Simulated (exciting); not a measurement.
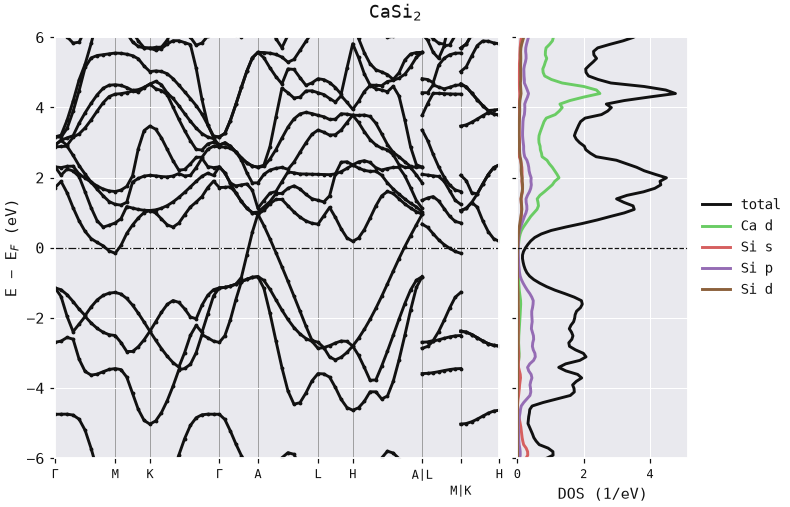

Band structure and density of states. Energies are counted from the Fermi level. The partial curves are projected inside the muffin-tin spheres; the rest of the total lies in parts that aren't drawn and between the spheres.

Q: What lattice type does the k path imply?

A: A hexagonal (primitive) lattice: the path Γ–M–K–Γ–A–L–H–A|L–M|K–H runs through the special points of its Brillouin zone.

Input of the run:

```xml
<input>
  <title>CaSi2</title>
  <structure speciespath="./" tshift="false">
    <crystal scale="1">
      <basevect>7.275445579809 0.000000000000 0.000000000000</basevect>
      <basevect>-3.637722789905 6.300720696023 0.000000000000</basevect>
      <basevect>0.000000000000 0.000000000000 9.826575848054</basevect>
    </crystal>
    <species speciesfile="Ca.xml" rmt="2.2">
      <atom coord="0.000000000000 0.000000000000 0.000000000000"/>
    </species>
    <species speciesfile="Si.xml" rmt="2">
      <atom coord="0.666666666700 0.333333333300 0.600000000000"/>
      <atom coord="0.333333333300 0.666666666700 0.400000000000"/>
    </species>
  </structure>
  <groundstate do="fromscratch" ngridk="8 8 5" rgkmax="7.7" gmaxvr="14" lmaxapw="10" lmaxmat="10" lmaxvr="8" xctype="GGA_PBE" stype="Fermi Dirac" swidth="0.00183747" nempty="12" ValenceRelativity="iora*" epsengy="1e-05" epspot="1e-05" maxscl="60" outputlevel="normal"/>
  <properties>
    <bandstructure>
      <plot1d>
        <path steps="80">
          <point coord="0 0 0" label="G"/>
          <point coord="0.5 0 0" label="M"/>
          <point coord="0.3333333333 0.3333333333 0" label="K"/>
          <point coord="0 0 0" label="G"/>
          <point coord="0 0 0.5" label="A"/>
          <point coord="0.5 0 0.5" label="L"/>
          <point coord="0.3333333333 0.3333333333 0.5" label="H"/>
          <point coord="0 0 0.5" label="A" breakafter="true"/>
          <point coord="0.5 0 0.5" label="L"/>
          <point coord="0.5 0 0" label="M" breakafter="true"/>
          <point coord="0.3333333333 0.3333333333 0" label="K"/>
          <point coord="0.3333333333 0.3333333333 0.5" label="H"/>
        </path>
      </plot1d>
    </bandstructure>
    <dos nwdos="300" winddos="-0.6 0.5" inttype="tetra" ngrdos="100" nsmdos="1" lmirep="true"/>
    <chargedensityplot>
      <plot3d>
        <box grid="20 20 26">
          <origin coord="0 0 0"/>
          <point coord="1 0 0"/>
          <point coord="0 1 0"/>
          <point coord="0 0 1"/>
        </box>
      </plot3d>
    </chargedensityplot>
    <elfplot>
      <plot3d>
        <box grid="20 20 26">
          <origin coord="0 0 0"/>
          <point coord="1 0 0"/>
          <point coord="0 1 0"/>
          <point coord="0 0 1"/>
        </box>
      </plot3d>
    </elfplot>
    <exccplot>
      <plot3d>
        <box grid="20 20 26">
          <origin coord="0 0 0"/>
          <point coord="1 0 0"/>
          <point coord="0 1 0"/>
          <point coord="0 0 1"/>
        </box>
      </plot3d>
    </exccplot>
  </properties>
</input>
```

System: CdI2-type CaSi₂, space group P-3m1, 3 atoms in the cell.

Level of theory: PBE, all-electron LAPW+lo, shipped species files, valence relativity iora*, no spin polarisation, no spin-orbit coupling, 8×8×5 k mesh, Fermi-Dirac smearing of 0.05 eV; code exciting sodium.

Q: Is there a gap at the Fermi level?

A: A metal: 2 bands cross the Fermi level along this path.

Q: On which lines of the path do bands cross the Fermi level?

A: Bands cross the Fermi level on Γ–M, M–K, Γ–A, A–L, H–A and L–M, and not on K–Γ, L–H and K–H.

Q: Which levels at M lie nearest to the Fermi level?

A: At M the nearest levels lie 0.16 eV below and 0.70 eV above the Fermi level.

Q: What is the density of states at the Fermi level?

A: The density of states is about 0.26 per eV and cell at the Fermi level (mean within 0.1 eV) and changes fast nearby: within 0.3 eV it runs from 0.16 to 0.55 per eV and cell.

Most measured crystals of this composition in the Crystallography Open Database have another space group (No. 166). Bands are joined in order of energy, so crossings between the computed points show as kinks or gaps.

Time and hardware: the PBE band structure behind this (3 atoms in its input) needed 4.1 min of wall time on one thread of Arm Neoverse V1. Launch command: `OMP_NUM_THREADS=1 exciting_smp`. The host was shared with other jobs, which can slow a run.
